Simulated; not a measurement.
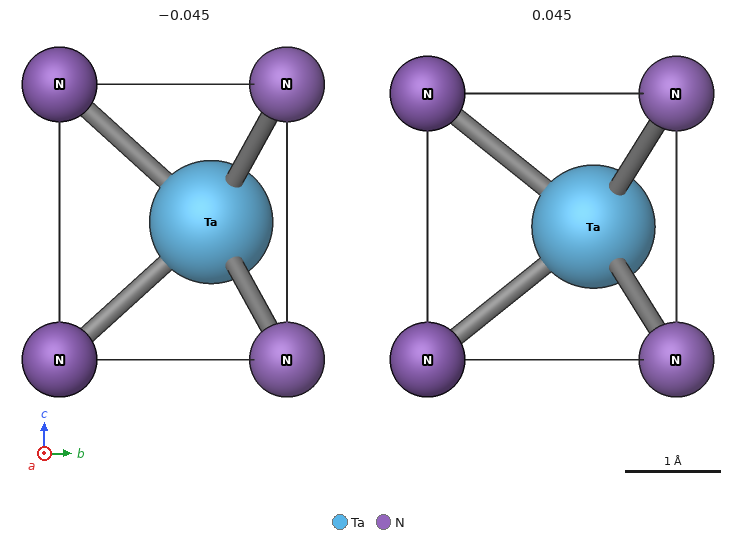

Crystalline TaN (set up in P-6m2), under biaxial strain in the a–b plane (c relaxed, atoms fixed by symmetry), with energies (extrapolated to zero smearing) counted from the relaxed crystal, which is the row at zero. The picture shows the first and the last member. Style: ball-and-stick. Shown: the cell of the calculation, along the a axis.

Computed with an electronic-structure code: DFT PBEsol, scalar-relativistic, plane waves, PAW. (plane-wave cutoff 420 eV; k-point mesh 24 × 24 × 18; occupations gaussian; smearing width 0.1 eV; no spin polarisation; force threshold 0.008 eV/Å)

| strain | energy (meV/atom) | a (Å) | c (Å) |
| --- | --- | --- | --- |
| −0.045 | 123.16 | 2.792 | 2.926 |
| −0.03 | ? | ? | ? |
| −0.015 | 12.81 | 2.880 | 2.888 |
| 0.0 | 0.00 | 2.924 | 2.871 |
| 0.015 | 11.99 | 2.968 | 2.855 |
| 0.03 | 46.31 | 3.012 | 2.842 |
| 0.045 | 100.67 | 3.056 | 2.829 |

Fill in the missing row.

A parabola through three neighbouring rows (−0.045, −0.015, 0.0) gives, with Lagrange weights, (0.3333)(123.16) + (1.0000)(12.81) + (−0.3333)(0.00) = 53.86 meV/atom. The calculation gives 52.93 meV/atom (a = 2.836 Å, c = 2.906 Å). The estimate is 0.93 meV/atom too high. From the first member to the last: Ta–Ta 2.792 → 3.056 Å, Ta–Ta 2.926 → 2.829 Å, N–Ta 2.177 → 2.261 Å.

The whole series:

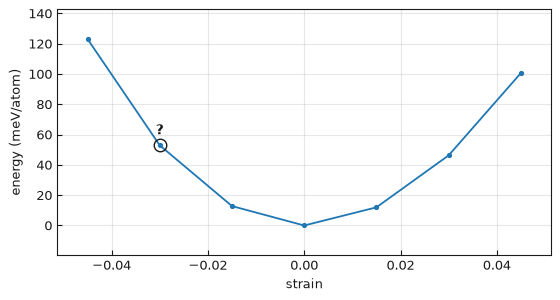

Wall times with 2 atoms in the input, where recorded: PBEsol single point, 8.7 s; PBEsol cell relaxation (6 runs), 80 s to 1.8 min each. They ran on one thread of Intel Xeon Platinum 8488C (Sapphire Rapids). Launch command: `dft run input.yaml --threads 1 --pin off --max-ram 2560MiB --backend cpu --events-out ev --progress --plain --runs-dir out`. This isn't a like-for-like benchmark. The hosts were shared, so the times are rough. The program was a development build.
